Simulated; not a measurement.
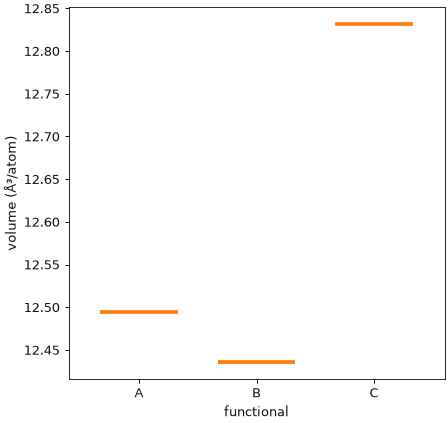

Plotted: volume by functional for CoSi₂, space group Fm-3m (No. 225). The labels are replaced by letters. In alphabetical order the cases are: PBE; PBE+D3(BJ); PBEsol.

The cell holds 3 atoms.

Computed with an electronic-structure code: volume and cell lengths of one structure relaxed by several density functionals; plane waves with PAW datasets, Γ-centred k mesh. All runs: no spin polarisation.

occupations Gaussian; smearing width 0.1 eV.

The space group named is that of the starting cell.

Question: Which letter stands for which functional?

Answer: A: PBEsol (12.5 Å³/atom); B: PBE+D3(BJ) (12.4 Å³/atom); C: PBE (12.8 Å³/atom).

Note: no spin polarisation, a magnetic state may lie lower.

Time and hardware: 3 of the runs behind this (inputs of 3 atoms) took 14 to 18 s of wall time each, on one thread of Arm Neoverse V2. The hosts were shared with other jobs. The program was a development build.
